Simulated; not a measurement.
System: LaB₂Ir₃.

Space group P6/mmm; the calculation finds a residual pressure of about 4 GPa at this fixed cell. Spin-orbit coupling, left out here, splits and shifts the levels of such heavy elements, by tenths of an eV up to several eV.

```
La B Ir
1.0
     5.54300    0.00000    0.00000
    -2.77150    4.80038    0.00000
     0.00000    0.00000    3.11600
La B Ir
1 2 3
Direct
  0.00000 0.00000 0.00000
  0.33333 0.66667 0.00000
  0.66667 0.33333 0.00000
  0.50000 0.00000 0.50000
  0.50000 0.50000 0.50000
  0.00000 0.50000 0.50000
```

Method: DFT PBE, scalar-relativistic, plane waves, PAW.

What makes up the frontier states of this crystal?

Answer. The calculation finds no gap at the Fermi level. The states at the Fermi level: Ir 5d (60 %), La 5d (15 %) and B 2p (15 %) by Löwdin projection on a minimal orbital set; in space Ir about 75 %, La about 15 % and B about 10 %.

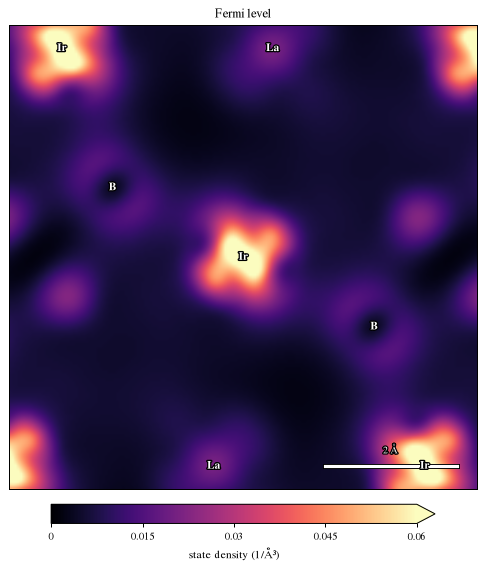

Computed densities of these states (window −0.25 to +0.25 eV about the Fermi level) on the (111) plane of the conventional cell.

In a PAW calculation such maps are meaningful between the atoms, not at the nuclei.

Cost of the run: 12 s on 2 threads of Arm Neoverse V1, with other jobs on the host, peak memory 0.51 GiB.
